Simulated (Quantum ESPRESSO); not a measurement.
# Electronic-structure run of Tc (part 2 of 2)

The same run, continued: Tc (2 atoms in the cell); Kohn-Sham DFT of a periodic cell, PBE, SSSP 1.3 efficiency PBE, no spin polarisation (Quantum ESPRESSO 7.5); cutoff 816.34 eV, 11×11×6 k-mesh, fermi-dirac of 0.05 eV. The structure derives from an entry of the Crystallography Open Database.

Geometry of the input (Å; fractional positions):
```
2.7400  0.0000  0.0000
-1.3700  2.3729  0.0000
0.0000  0.0000  4.3980
Tc 0.6667  0.3333  0.7500
Tc 0.3333  0.6667  0.2500
```

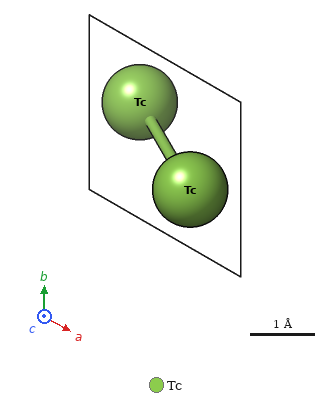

*The structure (ball-and-stick view of the cell of the calculation, along the c axis). An atom can appear more than once, as a periodic image.*

### Log, continued
```
   -43.9089 -43.9089 -16.1279 -16.1279 -15.6516 -15.6516 -15.5627 -15.5627
    18.2179  18.2179  19.7414  19.7414  21.1082  21.1082  21.8377  21.8377
    24.4859  24.4859  25.2222  25.2222  38.2260  38.2260

          k = 0.0000 0.4866 0.0000 (  1521 PWs)   bands (ev):

   -43.9540 -43.7846 -16.4248 -16.1338 -15.9418 -15.7575 -15.4905 -15.4883
    17.4930  18.1993  19.4981  20.1849  21.3091  21.4589  22.1109  23.3725
    23.5033  23.9077  25.8607  31.5358  33.3176  36.9679

          k = 0.0000 0.4866 0.1604 (  1527 PWs)   bands (ev):

   -43.9427 -43.7961 -16.4257 -16.0754 -15.9833 -15.7398 -15.5072 -15.5067
    17.5180  18.3566  19.5119  20.1402  20.9924  21.5852  22.2894  23.4692
    23.6829  23.7517  25.7023  29.7998  34.8917  37.2880

          k = 0.0000 0.4866 0.3209 (  1519 PWs)   bands (ev):

   -43.9120 -43.8273 -16.3882 -16.1488 -15.8799 -15.6912 -15.5757 -15.5566
    17.7041  18.6180  19.1954  20.0862  21.0109  21.9471  22.1056  23.1033
    24.0246  24.4152  25.2521  27.6203  36.5082  38.4038

          k = 0.0000 0.4866-0.4813 (  1518 PWs)   bands (ev):

   -43.8698 -43.8698 -16.2880 -16.2880 -15.7086 -15.7086 -15.6242 -15.6242
    18.1521  18.1521  19.6016  19.6016  21.5695  21.5695  22.4899  22.4899
    24.6288  24.6288  25.7647  25.7647  38.0750  38.0750

          k = 0.0000 0.6487 0.0000 (  1515 PWs)   bands (ev):

   -43.8952 -43.7715 -16.3751 -16.2661 -16.1677 -15.8275 -15.5858 -15.5294
    17.6433  18.1369  18.5565  20.9294  21.0726  21.7872  21.7873  24.6524
    25.0719  25.1874  25.9884  32.8517  33.5695  34.4166

          k = 0.0000 0.6487 0.1604 (  1516 PWs)   bands (ev):

   -43.8870 -43.7799 -16.4671 -16.2464 -16.0961 -15.8079 -15.5817 -15.5498
    17.5534  17.9409  19.1808  20.0436  21.2852  21.7182  22.7453  24.7053
    24.7675  25.0525  25.8312  30.6792  34.5537  35.5370

          k = 0.0000 0.6487 0.3209 (  1514 PWs)   bands (ev):

   -43.8645 -43.8026 -16.5164 -16.3681 -15.8903 -15.7543 -15.6097 -15.6052
    17.4411  18.0890  19.0885  19.6888  21.8960  22.0472  23.5024  23.8741
    24.9271  25.0854  25.5330  28.3161  35.2229  36.8740

          k = 0.0000 0.6487-0.4813 (  1512 PWs)   bands (ev):

   -43.8336 -43.8336 -16.4767 -16.4767 -15.7139 -15.7139 -15.6802 -15.6802
    17.7238  17.7238  19.3036  19.3036  22.8178  22.8178  22.9578  22.9578
    25.2144  25.2144  26.3355  26.3355  36.2868  36.2868

          k = 0.0000 0.8109 0.0000 (  1521 PWs)   bands (ev):

   -43.8546 -43.7693 -16.5172 -16.2984 -16.1402 -15.8680 -15.6737 -15.5544
    17.3963  18.0690  18.1452  20.8641  21.6118  21.6887  22.1842  25.5402
    25.9532  26.0435  27.3453  30.6391  34.2115  34.9613

          k = 0.0000 0.8109 0.1604 (  1525 PWs)   bands (ev):

   -43.8489 -43.7750 -16.5710 -16.3658 -16.0362 -15.8475 -15.6510 -15.5759
    17.3984  17.5540  19.0091  20.0805  21.1040  22.1553  23.3952  25.3267
    25.6581  26.0249  26.9387  29.9806  34.0163  35.1192

          k = 0.0000 0.8109 0.3209 (  1509 PWs)   bands (ev):

   -43.8333 -43.7906 -16.6225 -16.4955 -15.8541 -15.7911 -15.6407 -15.6343
    17.1975  17.7570  19.0093  19.4237  21.8002  22.6458  24.1684  24.9849
    25.7070  25.9367  25.9404  28.5561  34.1055  34.9218

          k = 0.0000 0.8109-0.4813 (  1504 PWs)   bands (ev):

   -43.8119 -43.8119 -16.5966 -16.5966 -15.7132 -15.7132 -15.7070 -15.7070
    17.4572  17.4572  19.0693  19.0693  22.8753  22.8753  24.0288  24.0288
    25.8227  25.8227  26.9762  26.9762  34.4883  34.4883

          k = 0.1405 0.2433 0.0000 (  1523 PWs)   bands (ev):

   -44.0251 -43.8095 -16.5964 -15.7890 -15.7037 -15.5825 -15.4472 -15.4039
    16.3150  17.9793  20.1609  21.2988  21.4935  21.8568  22.0110  22.0391
    22.7154  22.8216  25.5396  28.6850  33.6669  38.8015

          k = 0.1405 0.2433 0.1604 (  1513 PWs)   bands (ev):

   -44.0109 -43.8242 -16.5304 -15.7667 -15.7151 -15.6172 -15.4621 -15.4379
    16.5722  18.1046  20.2256  20.7172  21.2346  21.6489  22.0114  22.3309
    22.9639  23.0530  25.4759  27.7895  34.9216  38.3790

          k = 0.1405 0.2433 0.3209 (  1526 PWs)   bands (ev):

   -43.9719 -43.8641 -16.3492 -15.8549 -15.7055 -15.6173 -15.5136 -15.5020
    17.2668  18.3639  19.9812  20.3554  20.6289  21.5246  21.7721  22.0186
    23.6923  23.9147  25.1626  26.3736  37.1111  38.0520

          k = 0.1405 0.2433-0.4813 (  1538 PWs)   bands (ev):

   -43.9183 -43.9183 -16.0999 -16.0999 -15.6250 -15.6250 -15.5496 -15.5496
    18.1092  18.1092  19.8392  19.8392  21.0647  21.0647  21.7048  21.7048
    24.4965  24.4965  25.0986  25.0986  38.0460  38.0460

          k = 0.1405 0.4055 0.0000 (  1527 PWs)   bands (ev):

   -43.9752 -43.7912 -16.4780 -16.0040 -15.8926 -15.6976 -15.5002 -15.4619
    17.2655  18.4411  19.7332  20.0076  21.2835  21.3480  22.4799  22.6545
    23.0691  23.7999  25.7027  30.8069  33.4530  38.2532

          k = 0.1405 0.4055 0.1604 (  1515 PWs)   bands (ev):

   -43.9630 -43.8037 -16.4472 -15.9711 -15.9141 -15.7084 -15.5196 -15.4768
    17.4115  18.5943  19.6830  19.9404  20.9612  21.5847  22.1006  22.8375
    23.4604  23.7286  25.5997  29.3652  34.9372  38.3938

          k = 0.1405 0.4055 0.3209 (  1523 PWs)   bands (ev):

   -43.9297 -43.8377 -16.3552 -16.0550 -15.8326 -15.6954 -15.5695 -15.5351
    17.8201  18.9985  19.1838  20.1352  20.5318  21.5045  21.9186  22.7777
    24.0036  24.2589  25.2413  27.3624  36.9133  38.7620

          k = 0.1405 0.4055-0.4813 (  1530 PWs)   bands (ev):

   -43.8838 -43.8838 -16.2130 -16.2130 -15.7074 -15.7074 -15.6023 -15.6023
    18.4263  18.4263  19.6914  19.6914  20.8725  20.8725  22.3291  22.3291
    24.6367  24.6367  25.6118  25.6118  38.4458  38.4458

          k = 0.1405 0.5677 0.0000 (  1513 PWs)   bands (ev):

   -43.9165 -43.7751 -16.3262 -16.2530 -16.0900 -15.8090 -15.5532 -15.5476
    17.9894  18.2928  18.9358  20.1610  20.9964  21.5232  22.0444  23.6710
    24.3413  25.2395  25.8293  32.9459  33.2787  35.4834

          k = 0.1405 0.5677 0.1604 (  1519 PWs)   bands (ev):

   -43.9071 -43.7847 -16.4082 -16.1802 -16.0671 -15.8037 -15.5840 -15.5346
    17.8378  18.4038  19.1856  19.9525  21.0146  21.6247  22.1523  23.6520
    24.5574  24.8406  25.8589  30.6189  35.0293  36.1925

          k = 0.1405 0.5677 0.3209 (  1515 PWs)   bands (ev):

   -43.8814 -43.8107 -16.4383 -16.2751 -15.8967 -15.7652 -15.6391 -15.5610
    17.7859  18.5622  19.0647  20.0591  21.0856  21.8105  22.2908  23.4726
    24.6077  25.0690  25.7072  28.2401  36.0924  37.9458

          k = 0.1405 0.5677-0.4813 (  1516 PWs)   bands (ev):

   -43.8461 -43.8461 -16.3850 -16.3850 -15.7619 -15.7619 -15.6402 -15.6402
    18.0780  18.0780  19.6023  19.6023  21.6222  21.6222  22.6815  22.6815
    25.2835  25.2835  26.2335  26.2335  37.4194  37.4194

          k = 0.1405 0.7298 0.0000 (  1518 PWs)   bands (ev):

   -43.8652 -43.7690 -16.4435 -16.2393 -16.1756 -15.8876 -15.6474 -15.5934
    17.7510  18.2503  18.3566  20.8163  21.0517  21.6765  22.0364  24.9500
    25.3828  25.8962  26.9099  32.0515  34.1186  34.7561

          k = 0.1405 0.7298 0.1604 (  1512 PWs)   bands (ev):

   -43.8588 -43.7754 -16.5048 -16.3112 -16.0602 -15.8655 -15.6513 -15.5896
    17.6375  17.9384  19.1564  19.9644  20.9936  22.0814  22.6324  24.7847
    25.3639  25.5578  26.8932  30.8767  34.0263  35.7349

          k = 0.1405 0.7298 0.3209 (  1511 PWs)   bands (ev):

   -43.8412 -43.7931 -16.5587 -16.4347 -15.9087 -15.7855 -15.6982 -15.5888
    17.4681  18.1334  19.0327  19.7274  21.2592  22.5386  23.3310  23.9336
    25.0698  25.9661  26.7029  28.9212  34.5341  36.0503

          k = 0.1405 0.7298-0.4813 (  1516 PWs)   bands (ev):

   -43.8172 -43.8172 -16.5331 -16.5331 -15.8026 -15.8026 -15.6496 -15.6496
    17.7400  17.7400  19.3016  19.3016  22.2879  22.2879  23.3478  23.3478
    25.6673  25.6673  27.3280  27.3280  35.3623  35.3623

          k = 0.1405 0.8920 0.0000 (  1512 PWs)   bands (ev):

   -43.8426 -43.7701 -16.5140 -16.2948 -16.0999 -15.9158 -15.7040 -15.6084
    17.6058  18.0153  18.3477  20.7703  21.5099  21.5278  22.2589  25.6819
    25.7336  25.9155  28.3204  30.1845  34.5322  35.1905

          k = 0.1405 0.8920 0.1604 (  1518 PWs)   bands (ev):

   -43.8377 -43.7750 -16.5618 -16.3625 -16.0270 -15.8766 -15.6934 -15.6104
    17.5210  17.7418  19.1033  20.0495  20.8309  22.3515  22.9765  25.2508
    25.6974  25.8675  27.9727  29.9091  34.3935  35.1016

          k = 0.1405 0.8920 0.3209 (  1511 PWs)   bands (ev):

   -43.8244 -43.7882 -16.6121 -16.4922 -15.9166 -15.7629 -15.7345 -15.6032
    17.3350  17.9716  19.0233  19.5939  21.1768  22.9895  23.5864  24.2886
    25.6143  26.0355  27.4014  29.1300  34.2304  34.5464

          k = 0.1405 0.8920-0.4813 (  1498 PWs)   bands (ev):

   -43.8063 -43.8063 -16.5900 -16.5900 -15.8190 -15.8190 -15.6492 -15.6492
    17.6163  17.6163  19.1780  19.1780  22.3199  22.3199  23.9883  23.9883
    25.6361  25.6361  28.0684  28.0684  34.2700  34.2700

          k = 0.2809 0.4866 0.0000 (  1515 PWs)   bands (ev):

   -43.9241 -43.7767 -16.3472 -16.1307 -16.1256 -15.7789 -15.5992 -15.5347
    18.2254  18.8977  19.1494  19.2270  20.8288  21.4202  22.2399  23.0622
    24.3305  25.2767  25.6864  32.7741  33.4302  36.5951

          k = 0.2809 0.4866 0.1604 (  1516 PWs)   bands (ev):

   -43.9144 -43.7867 -16.3847 -16.1499 -16.0332 -15.8065 -15.6163 -15.5251
    18.2164  18.7719  19.2896  19.3969  20.9625  21.4097  21.9237  23.1794
    24.6161  24.7779  25.8717  30.6311  35.2427  37.2125

          k = 0.2809 0.4866 0.3209 (  1511 PWs)   bands (ev):

   -43.8876 -43.8138 -16.3952 -16.2326 -15.8684 -15.8170 -15.6532 -15.5478
    18.2339  18.5971  19.6352  19.7954  20.8435  21.1131  21.8000  23.2908
    24.6045  25.1071  25.8672  28.2734  36.8220  37.9311

          k = 0.2809 0.4866-0.4813 (  1514 PWs)   bands (ev):

   -43.8508 -43.8508 -16.3355 -16.3355 -15.7938 -15.7938 -15.6275 -15.6275
    18.3785  18.3785  20.1025  20.1025  20.5452  20.5452  22.4876  22.4876
    25.4595  25.4595  26.2406  26.2406  38.2070  38.2070

          k = 0.2809 0.6487 0.0000 (  1516 PWs)   bands (ev):

   -43.8714 -43.7689 -16.3250 -16.2102 -16.1960 -15.9040 -15.6864 -15.6322
    18.4497  18.5768  18.7788  19.8896  20.6244  21.7996  21.8774  23.8447
    25.3789  25.6659  26.9726  33.3915  34.1970  34.7919

          k = 0.2809 0.6487 0.1604 (  1510 PWs)   bands (ev):

   -43.8646 -43.7758 -16.3984 -16.2909 -16.0375 -15.9202 -15.7102 -15.5930
    18.1867  18.7387  19.0025  19.6964  20.9458  21.6221  21.9310  23.8649
    25.0478  25.6344  27.1708  31.6063  34.4309  35.4957

          k = 0.2809 0.6487 0.3209 (  1512 PWs)   bands (ev):

   -43.8459 -43.7946 -16.4647 -16.3737 -15.9535 -15.8601 -15.7205 -15.5703
    18.0525  18.6197  19.1819  20.2684  20.6650  21.5010  22.1366  23.4908
    24.8213  26.0389  27.3368  29.3614  35.3676  36.6737

          k = 0.2809 0.6487-0.4813 (  1512 PWs)   bands (ev):

   -43.8203 -43.8203 -16.4507 -16.4507 -15.8935 -15.8935 -15.6253 -15.6253
    18.2121  18.2121  19.8349  19.8349  21.1793  21.1793  22.5197  22.5197
    25.8344  25.8344  27.7696  27.7696  36.5683  36.5683

          k = 0.2809 0.8109 0.0000 (  1508 PWs)   bands (ev):

   -43.8330 -43.7713 -16.4379 -16.2362 -16.0671 -16.0072 -15.7341 -15.7291
    18.0661  18.3008  18.8443  20.6461  20.6935  21.4089  22.3111  24.8545
    25.6512  25.6766  28.6000  31.1361  33.7405  35.0438

          k = 0.2809 0.8109 0.1604 (  1507 PWs)   bands (ev):

   -43.8288 -43.7754 -16.4774 -16.3105 -16.0762 -15.9040 -15.7827 -15.6554
    17.8856  18.4479  19.2575  19.8827  20.6694  21.9138  22.4316  24.7747
    25.0567  25.8605  28.6989  30.9238  34.3524  34.5400

          k = 0.2809 0.8109 0.3209 (  1508 PWs)   bands (ev):

   -43.8175 -43.7866 -16.5296 -16.4329 -16.0388 -15.8714 -15.7258 -15.5968
    17.8209  18.6808  19.0581  20.1913  20.2910  22.1405  22.8268  23.7324
    25.0789  26.0112  28.8991  30.2289  34.2776  35.4899

          k = 0.2809 0.8109-0.4813 (  1498 PWs)   bands (ev):

   -43.8020 -43.8020 -16.5186 -16.5186 -15.9582 -15.9582 -15.6181 -15.6181
    18.1190  18.1190  19.5718  19.5718  21.3858  21.3858  23.1482  23.1482
    25.6178  25.6178  29.4190  29.4190  34.7518  34.7518

          k = 0.4214 0.7298 0.0000 (  1506 PWs)   bands (ev):

   -43.8292 -43.7718 -16.3606 -16.2333 -16.0542 -16.0256 -15.8287 -15.7391
    18.1091  18.9554  19.2303  19.8879  20.5734  21.3661  22.3466  24.3005
    25.5208  25.6772  28.6971  31.9891  32.7369  35.3557

          k = 0.4214 0.7298 0.1604 (  1507 PWs)   bands (ev):

   -43.8254 -43.7757 -16.3674 -16.3403 -16.0827 -15.9468 -15.8271 -15.6717
    18.1883  18.9750  19.4008  19.4684  21.0704  21.1005  22.2963  24.3397
    24.8892  25.8606  28.9453  31.8413  33.2926  34.5373

          k = 0.4214 0.7298 0.3209 (  1510 PWs)   bands (ev):

   -43.8148 -43.7861 -16.4418 -16.4141 -16.1023 -15.9572 -15.7114 -15.5982
    18.3339  18.7231  19.4886  19.8666  20.6454  21.3407  22.2635  23.4634
    24.9560  26.0151  29.3690  30.9865  34.5611  34.6641

          k = 0.4214 0.7298-0.4813 (  1516 PWs)   bands (ev):

   -43.8004 -43.8004 -16.4623 -16.4623 -16.0387 -16.0387 -15.6087 -15.6087
    18.4773  18.4773  19.8462  19.8462  20.9328  20.9328  22.5505  22.5505
    25.6578  25.6578  29.9924  29.9924  35.6525  35.6525

          k = 0.4214 0.8920 0.0000 (  1496 PWs)   bands (ev):

   -43.8055 -43.7809 -16.3750 -16.1663 -16.1359 -15.9575 -15.8916 -15.8227
    17.9853  19.0715  19.2677  20.0923  20.7035  21.0546  22.6023  24.8592
    25.3237  25.4657  30.0219  30.6933  31.8468  36.7078

          k = 0.4214 0.8920 0.1604 (  1502 PWs)   bands (ev):

   -43.8038 -43.7825 -16.3821 -16.2545 -16.2110 -15.9311 -15.8328 -15.7313
    18.1353  19.1359  19.2205  19.8076  20.7708  21.1487  22.5690  24.7521
    24.9376  25.4499  30.3971  30.8282  32.4264  36.0823

          k = 0.4214 0.8920 0.3209 (  1504 PWs)   bands (ev):

   -43.7992 -43.7869 -16.4343 -16.3834 -16.1980 -16.0095 -15.6799 -15.6253
    18.4154  19.0586  19.3588  19.5477  20.8111  21.1870  22.5546  23.5051
    25.1482  25.5510  31.0532  31.1997  33.8031  35.2331

          k = 0.4214 0.8920-0.4813 (  1502 PWs)   bands (ev):

   -43.7930 -43.7930 -16.4506 -16.4506 -16.1093 -16.1093 -15.6021 -15.6021
    18.6827  18.6827  19.6178  19.6178  20.9465  20.9465  22.7388  22.7388
    25.4091  25.4091  31.4608  31.4608  34.5310  34.5310

     the Fermi energy is    22.7290 ev

!    total energy              =    -322.50882272 Ry
     estimated scf accuracy    <          8.8E-11 Ry
     smearing contrib. (-TS)   =      -0.00125933 Ry
     internal energy E=F+TS    =    -322.50756339 Ry

     The total energy is F=E-TS. E is the sum of the following terms:
     one-electron contribution =     -47.48019934 Ry
     hartree contribution      =      43.61760961 Ry
     xc contribution           =     -35.29101845 Ry
     ewald contribution        =    -283.35395522 Ry

     convergence has been achieved in   8 iterations

     Forces acting on atoms (cartesian axes, Ry/au):

     atom    1 type  1   force =    -0.00000000   -0.00000000    0.00000000
     atom    2 type  1   force =    -0.00000000    0.00000000    0.00000000

     Total force =     0.000000     Total SCF correction =     0.000000

     Computing stress (Cartesian axis) and pressure

          total   stress  (Ry/bohr**3)                   (kbar)     P=       28.58
   0.00019642   0.00000000   0.00000000           28.89        0.00        0.00
   0.00000000   0.00019642   0.00000000            0.00       28.89        0.00
   0.00000000  -0.00000000   0.00019007            0.00       -0.00       27.96

=------------------------------------------------------------------------------=
   JOB DONE.
=------------------------------------------------------------------------------=
```

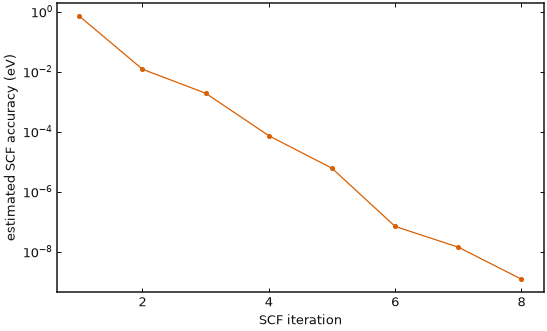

*Convergence of the self-consistent field: estimated SCF accuracy against the iteration.*

The field takes 8 iterations in all.

### Results in brief

```tsv
quantity	value
outcome	converged
space group (tolerance 0.01 Å)	P6₃/mmc (194)
electrons treated	30
free energy	−4387.9561 eV
Fermi energy	22.729 eV
gap on the k-point mesh	none (metallic)
pressure	2.86 GPa
largest force (length of the vector)	under 0.001 eV/Å
hardware	1 thread of AMD EPYC (Zen 3), 24 GiB of memory available, shared host
wall time	25 s
peak memory	0.09 GiB
```
